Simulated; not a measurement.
Take the following structure.

```xyz
2
Lattice="2.9502 0.0000 0.0000 -1.4751 2.5549 0.0000 0.0000 0.0000 2.8978" Properties=species:S:1:pos:R:3 pbc="T T T"
Ta    0.0000    1.7033    1.4489
N     0.0000    0.0000    0.0000
```

> Interpret the file: composition, symmetry and coordination.

The stoichiometry is TaN. Space group: P-6m2 (No. 187). Lattice: primitive hexagonal. Structure type: tungsten carbide (WC) type. Cell content 1 Ta, 1 N; Z = 1. Each Ta atom is coordinated by eight Ta and six N (2.90 to 2.95 Å to Ta, 2.24 Å to N). Each N is bonded to six Ta in a trigonal prismatic arrangement at 2.24 Å. The bonds build a three-dimensional framework.

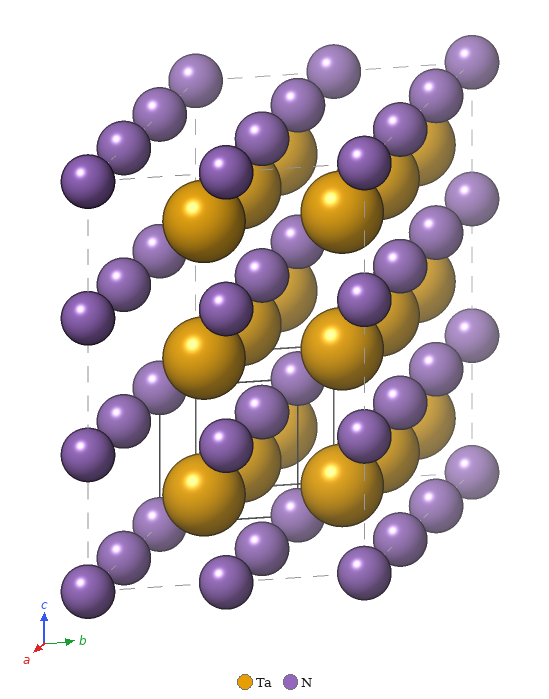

Spheres-only representation of a periodic structure, projected slightly off an axis. The drawing covers 3×2×3 cells, and the solid lines enclose one conventional unit cell.

The model was built from a structure as deposited in the Crystallography Open Database. Earlier steps of the study may have refined or changed the cell and positions. A calculation with the program used it as input.

Time and hardware: a run of the PBE single point behind this (16 atoms in its input) took 9.4 s of wall time on 4 threads of Intel Xeon at 2.7 GHz, with a peak memory of 0.7 GiB. The host was shared, and the program was a development build.
